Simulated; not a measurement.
System: rocksalt RbBr, space group Fm-3m (No. 225), 2 atoms in the primitive cell, in a cell relaxed beforehand; cubic a = 6.850 Å. Here all lengths are changed by ±0.5 %, and the atoms are carried along without relaxing. Method: PBEsol, all-electron LAPW, spin-orbit coupling, no magnetisation, 6×6×6 k mesh, fixed occupations.

Unstrained, the conduction levels that are followed lie 4.06 eV (Γ), 5.34 eV (X) and 6.51 eV (L) above the valence top at Γ.

### How will the band edges respond?

For each 1 % of strain: −67 meV at Γ, +39 meV at X and −69 meV at L. Over dlnV = 3 % that gives deformation potentials of −2.2 eV at Γ, +1.3 eV at X and −2.3 eV at L, against the valence top.

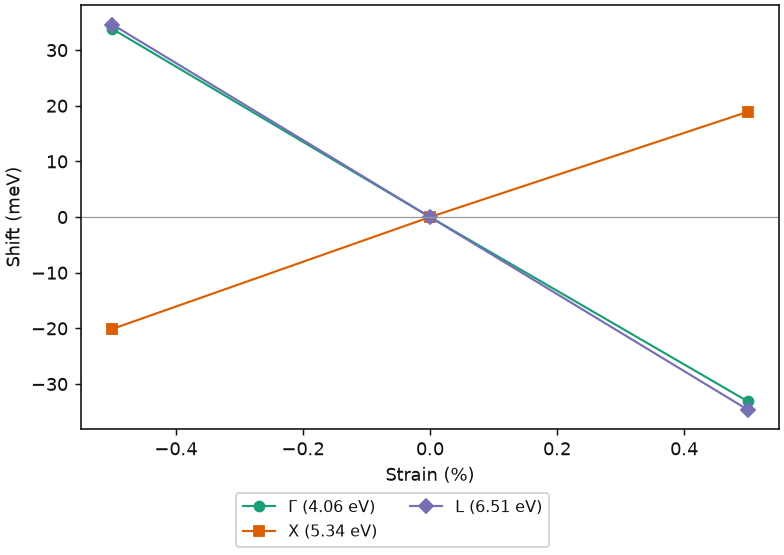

Shifts of the lowest conduction level at the points named, against the centre of the valence top at Γ (unstrained energies in the legend).

LDA, GGA and most meta-GGA functionals understate gaps.

Time and hardware: 3 timed runs behind this (inputs of 2 atoms) needed 36 s of wall time each, on one thread of Arm Neoverse V2. The hosts were shared, so the times are rough. The program was a development build.
